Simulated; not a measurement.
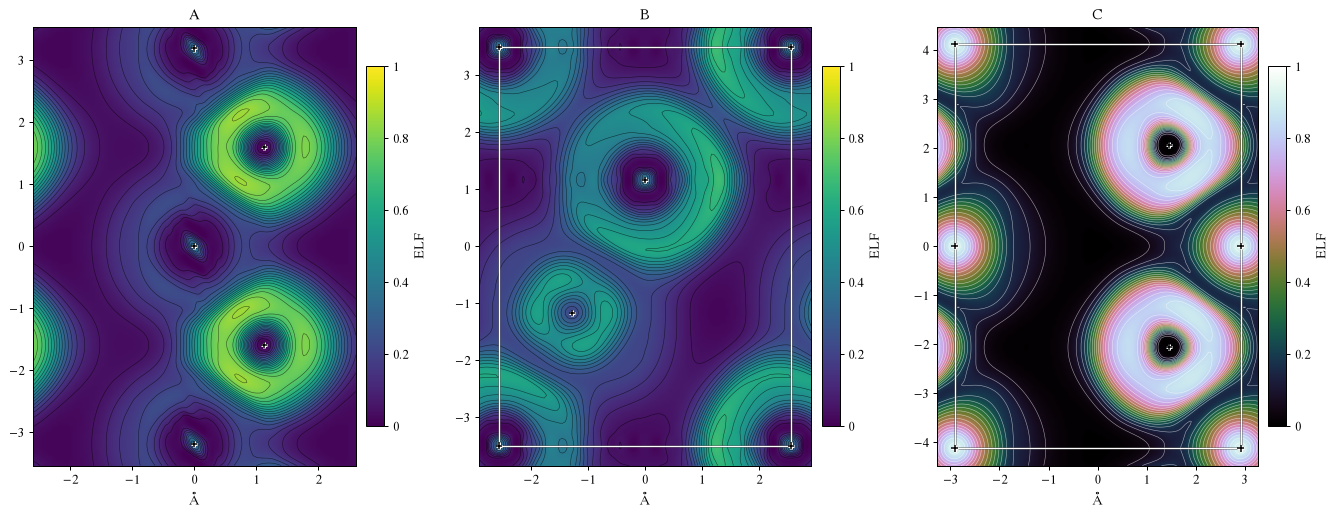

The ELF of 3 systems, each on a plane through atoms (crosses mark nuclei in the plane).

Computed with Kohn-Sham DFT of a periodic cell, PBE, built-in PAW.

System 1: Te2Pd, the (110) plane of the conventional cell. Space group P-3m1; not relaxed (largest force 0.9 eV/Å); computed pressure about 7 GPa in this cell.

```
Te Pd
1.0
     4.03650    0.00000    0.00000
    -2.01825    3.49571    0.00000
     0.00000    0.00000    5.12620
Te Pd
2 1
Direct
  0.66667 0.33333 0.75000
  0.33333 0.66667 0.25000
  0.00000 0.00000 0.00000
```

System 2: GaN, the (011) plane of the conventional cell. Space group F-43m; a cell that goes back to a database of computed crystals (as listed there, or changed since), not necessarily the ambient phase; computed pressure about 5 GPa in this cell.

```
Ga N
1.0
     4.50700    0.00000    0.00000
     0.00000    0.00000   -4.50700
     0.00000    4.50700    0.00000
Ga N
4 4
Direct
  0.50000 0.50000 0.00000
  0.00000 0.50000 0.50000
  0.00000 0.00000 0.00000
  0.50000 0.00000 0.50000
  0.25000 0.75000 0.25000
  0.75000 0.75000 0.75000
  0.75000 0.25000 0.25000
  0.25000 0.25000 0.75000
```

System 3: CdS, the (011) plane of the conventional cell. Space group F-43m; computed pressure about 3 GPa in this cell.

```xyz
8
Lattice="5.8330 0.0000 0.0000 0.0000 0.0000 -5.8330 0.0000 5.8330 0.0000" Properties=species:S:1:pos:R:3 pbc="T T T"
Cd    2.9165    0.0000   -2.9165
Cd    0.0000    2.9165   -2.9165
Cd    0.0000    0.0000    0.0000
Cd    2.9165    2.9165    0.0000
S     4.3748    1.4583   -4.3748
S     1.4583    4.3748   -4.3748
S     1.4583    1.4583   -1.4583
S     4.3748    4.3748   -1.4583
```

**Which map belongs to which system?**

Panel A is system 2, GaN: the plane holds Ga and N. Ga–N (1.95 Å): the ELF peaks at about 0.85 in the valence shell of N, 0.7 Å from its nucleus, and is about 0.45 at the midpoint. Panel B is system 1, Te2Pd: the plane holds Te and Pd. Te–Pd (2.66 Å): the ELF is about 0.45 at the midpoint. Panel C is system 3, CdS: the plane holds Cd and S. Cd–S (2.53 Å): the ELF peaks at about 0.90 in the valence shell of S, 0.8 Å from its nucleus, and is about 0.30 at the midpoint.

Timing: 3 timed runs behind this (PBE single point; inputs of 2 to 3 atoms) took 2.1 to 5.6 s of wall time each, on 2 threads of Intel Xeon at 2.5 GHz (Skylake/Cascade Lake). Launch command: `dft run input.yaml --threads 2 --pin off --max-ram 5632MiB --backend cpu --events-out ev --progress --plain --runs-dir out`. The hosts were shared, so the times are rough. The program was a development build.
